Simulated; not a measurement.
## What a change does: single-point calculation on Ir

System: Ir (1 atom in the cell).
Method of run 1: DFT PBE, scalar-relativistic, plane waves, PAW, no spin polarisation.

The structure derives from an entry of the Crystallography Open Database. Text and figures count atoms from 1; the logs count them from 0 in places.

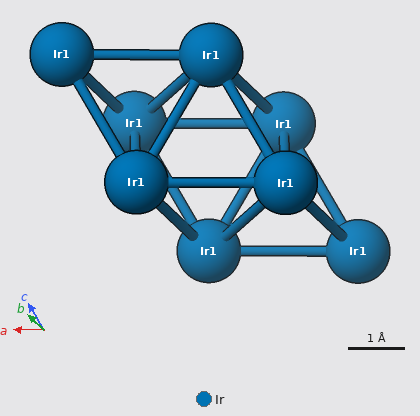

Fig. 1: The structure (ball-and-stick view of the reduced cell, seen at an oblique angle; atoms are numbered from 1 in the order of the input). An atom can appear more than once, as a periodic image. Near neighbours in the periodic cell (some may lie outside the picture): Ir has 12 Ir at 2.69 to 2.74 Å.

**The input, run 1**
```yaml
crystal:
  lattice:
    - [0.01439775, 1.9197, 1.9197]
    - [1.9197, 0.01439775, 1.9197]
    - [1.93409775, 1.93409775, 0.0]
  atoms:
    - { symbol: Ir, position: [0.0, 0.0, 0.0] }
basis:
  ecutwfc: 420
kpoints:
  mp_grid: { grid: [22, 22, 22] }
hamiltonian:
  xc: pbe
scf:
  occupations: { method: gaussian, width: 0.15 }
output:
  forces: true
  stress: true
  eigenvalues: true
```

Command:
```bash
dft run input.yaml --threads 1 --pin off --max-ram 2560MiB --backend cpu --events-out ev --progress --plain --runs-dir out
```

Hardware: 1 thread of Intel Xeon @ 2.50GHz (Skylake/Cascade Lake), 189 GiB of memory available, shared host.

**Output, shortened to warnings, some set-up lines, iterations and results (run 1)**
```
Basis set: ecut = 420 eV, 283 PW (Γ), exchange–correlation on 40×40×40 points (8 copies of the dense FFT grid, shifted against one another)
Symmetry: 8 space group operations
k-points: 1530 of 10648
Initial density: superposition of atomic densities (neutral atoms: chi_scale 0, normalization atom), corrected by the library's trained network
[...]
SCF iter   1: F=—  HF=-11935.298485 eV  |F-HF|=—  |Δ(HF+E_count)|=         —  Δρ=4.01e-3  dr2=3.22e-4  ethr=1.77e-3  ⟨swp⟩=5.0  Hψ=96223  notcnv=0
SCF iter   2: F=—  HF=-11935.299140 eV  |F-HF|=—  |Δ(HF+E_count)|=   6.55e-4  Δρ=2.08e-3  dr2=8.74e-5  ethr=1.89e-6  ⟨swp⟩=2.2  Hψ=40269  notcnv=0
SCF iter   3: F=—  HF=-11935.299434 eV  |F-HF|=—  |Δ(HF+E_count)|=   2.94e-4  Δρ=4.84e-4  dr2=2.80e-5  ethr=5.14e-7  ⟨swp⟩=2.0  Hψ=26499  notcnv=0
SCF iter   4: F=—  HF=-11935.299427 eV  |F-HF|=—  |Δ(HF+E_count)|=   6.51e-6  Δρ=9.51e-5  dr2=1.02e-6  ethr=1.65e-7  ⟨swp⟩=2.4  Hψ=27593  notcnv=0
SCF iter   5: F=-11935.299427 eV  HF=-11935.299427 eV  |F-HF|=2.44e-8  |Δ(HF+E_count)|=   2.95e-7  Δρ=2.74e-5  dr2=5.85e-8  ethr=6.03e-9  ⟨swp⟩=2.4  Hψ=25515  notcnv=0
SCF iter   6: F=-11935.299427 eV  HF=-11935.299427 eV  |F-HF|=1.82e-11  |Δ(HF+E_count)|=   1.13e-8  Δρ=8.62e-7  dr2=3.59e-11  ethr=3.44e-10  ⟨swp⟩=3.1  Hψ=69069  notcnv=0
SCF 1 converged in 6 iterations: F = -11935.299427 eV  dr2 = 3.59e-11
SCF converged after 6 iterations
Free energy (F): -11935.299427 eV
Harris-Foulkes:  -11935.299427 eV  (|F-HF|=1.82e-11)
Internal energy: -11935.287174 eV  (E = F + TS)
E sigma→0 (E₀):  -11935.293301 eV
Entropy (-TS):   -0.012253 eV (-12.253 meV/atom)
Fermi energy:    25.796772 eV
--- Per-component energies (eV) ---
  E_band       = -82.444833
  E_kinetic    = 623.546171
  E_local      = -1063.803503  (includes V_loc(G=0)·N_el)
  E_nonlocal   = 72.597228
  E_hartree    = 408.803046
  E_xc         = -268.261658
  E_vxc        = -300.498668  (∫ρ·V_xc dr)
  E_paw        = -9223.430539  (= ΣΔE_a)
  E_vpaw       = -231.892334  (= ΣTr[D̂ρ^β])
  E_aug_tail   = 0.000054  (compensation charges beyond the density's cutoff)
  E_ewald      = -2484.737973
  E_smearing   = -0.012253  (= −TS)
  E_closure    = 0.000000  (closes the sum)
  Σ components = -11935.299427   (vs F -11935.299427, Δ=0.00e0)
--- Forces (eV/Å), atoms counted from 1 ---
  atom   1  Ir     0.00000000     0.00000000     0.00000000
  max |Σ_I F_I| component: 0.00e0 eV/Å
--- Stress (GPa, compression-positive) ---
        9.300805      -4.211163       0.000000
       -4.211163       9.300805       0.000000
        0.000000       0.000000       9.128417
  P = ⅓ Tr σ = 9.2433 GPa (92.433 kbar)
```

The input of run 2 differs as follows (lines with − go, lines with + come):
```diff
-    - [0.01439775, 1.9197, 1.9197]
-    - [1.9197, 0.01439775, 1.9197]
-    - [1.93409775, 1.93409775, 0.0]
+    - [-0.019197, 1.9197, 1.9197]
+    - [1.9197, -0.019197, 1.9197]
+    - [1.900503, 1.900503, 0.0]
```

How does run 2 compare with run 1?

With the same functional and potentials, run 2 lies 2.2 meV per atom higher. The number of SCF iterations is the same.

**Output, shortened to warnings, some set-up lines, iterations and results (run 2)**
```
Basis set: ecut = 420 eV, 283 PW (Γ), exchange–correlation on 40×40×36 points (8 copies of the dense FFT grid, shifted against one another)
Symmetry: 8 space group operations
k-points: 1530 of 10648
Initial density: superposition of atomic densities (neutral atoms: chi_scale 0, normalization atom), corrected by the library's trained network
[...]
SCF iter   1: F=—  HF=-11935.296265 eV  |F-HF|=—  |Δ(HF+E_count)|=         —  Δρ=4.02e-3  dr2=3.23e-4  ethr=1.77e-3  ⟨swp⟩=5.0  Hψ=96508  notcnv=0
SCF iter   2: F=—  HF=-11935.296933 eV  |F-HF|=—  |Δ(HF+E_count)|=   6.68e-4  Δρ=2.08e-3  dr2=8.75e-5  ethr=1.90e-6  ⟨swp⟩=2.2  Hψ=40576  notcnv=0
SCF iter   3: F=—  HF=-11935.297228 eV  |F-HF|=—  |Δ(HF+E_count)|=   2.95e-4  Δρ=4.73e-4  dr2=2.71e-5  ethr=5.15e-7  ⟨swp⟩=2.0  Hψ=26498  notcnv=0
SCF iter   4: F=—  HF=-11935.297222 eV  |F-HF|=—  |Δ(HF+E_count)|=   6.57e-6  Δρ=9.31e-5  dr2=9.59e-7  ethr=1.60e-7  ⟨swp⟩=2.4  Hψ=27541  notcnv=0
SCF iter   5: F=-11935.297222 eV  HF=-11935.297222 eV  |F-HF|=2.42e-8  |Δ(HF+E_count)|=   2.74e-7  Δρ=2.77e-5  dr2=5.87e-8  ethr=5.64e-9  ⟨swp⟩=2.3  Hψ=25441  notcnv=0
SCF iter   6: F=-11935.297222 eV  HF=-11935.297222 eV  |F-HF|=3.09e-11  |Δ(HF+E_count)|=   1.14e-8  Δρ=8.84e-7  dr2=4.52e-11  ethr=3.45e-10  ⟨swp⟩=3.1  Hψ=68867  notcnv=0
SCF 1 converged in 6 iterations: F = -11935.297222 eV  dr2 = 4.52e-11
SCF converged after 6 iterations
Free energy (F): -11935.297222 eV
Harris-Foulkes:  -11935.297222 eV  (|F-HF|=3.09e-11)
Internal energy: -11935.284968 eV  (E = F + TS)
E sigma→0 (E₀):  -11935.291095 eV
Entropy (-TS):   -0.012253 eV (-12.253 meV/atom)
Fermi energy:    25.798225 eV
--- Per-component energies (eV) ---
  E_band       = -82.423738
  E_kinetic    = 623.555842
  E_local      = -1063.847475  (includes V_loc(G=0)·N_el)
  E_nonlocal   = 72.600027
  E_hartree    = 408.831848
  E_xc         = -268.263741
  E_vxc        = -300.501454  (∫ρ·V_xc dr)
  E_paw        = -9223.432308  (= ΣΔE_a)
  E_vpaw       = -231.894648  (= ΣTr[D̂ρ^β])
  E_aug_tail   = 0.000054  (compensation charges beyond the density's cutoff)
  E_ewald      = -2484.729216
  E_smearing   = -0.012253  (= −TS)
  E_closure    = 0.000000  (closes the sum)
  Σ components = -11935.297222   (vs F -11935.297222, Δ=0.00e0)
--- Forces (eV/Å), atoms counted from 1 ---
  atom   1  Ir    -0.00000000     0.00000000     0.00000000
  max |Σ_I F_I| component: 9.86e-32 eV/Å
--- Stress (GPa, compression-positive) ---
        9.434689       5.614269      -0.000000
        5.614269       9.434689      -0.000000
       -0.000000      -0.000000       9.127939
  P = ⅓ Tr σ = 9.3324 GPa (93.324 kbar)
```

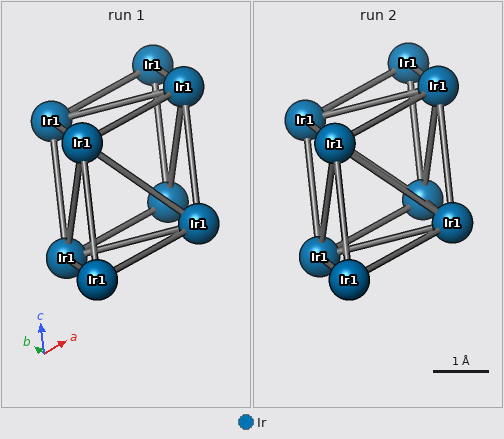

Fig. 2: The two input geometries at one scale (ball-and-stick view of the reduced cell, seen slightly off an axis). No atom moves by more than 0.005 Å relative to the cell. The drawn cell changes at constant volume: a 2.695 → 2.742 Å (+1.8 %), b = c stay at 2.715 Å, α 60.5° → 59.3°, β 60.2° → 59.7°, γ 60.2° → 59.7°. Among the contacts that change: Ir1–Ir1 2.735 → 2.688 Å.

**The two runs side by side**

| quantity | run 1 | run 2 |
| --- | --- | --- |
| outcome | converged | converged |
| free energy per atom (eV) | −11935.2994 | −11935.2972 |
| energy per atom, smearing taken to zero (eV) | −11935.2933 | −11935.2911 |
| gap on the mesh (eV) | 0.00 | 0.00 |
| pressure (GPa) | 9.24 | 9.33 |
| largest force (eV/Å) | 0.000 | 0.000 |
| SCF iterations | 6 | 6 |
| irreducible k-points | 1530 | 1530 |
| plane waves at Γ | 283 | 283 |
| wall time (shared host) | 33 s | 31 s |

For both runs: Spin–orbit coupling is left out, which matters for Ir. For run 1: The cell is under a pressure of 9.2 GPa at this level, so it is not at its volume of zero pressure. For run 2: The cell is under a pressure of 9.3 GPa at this level, so it is not at its volume of zero pressure.
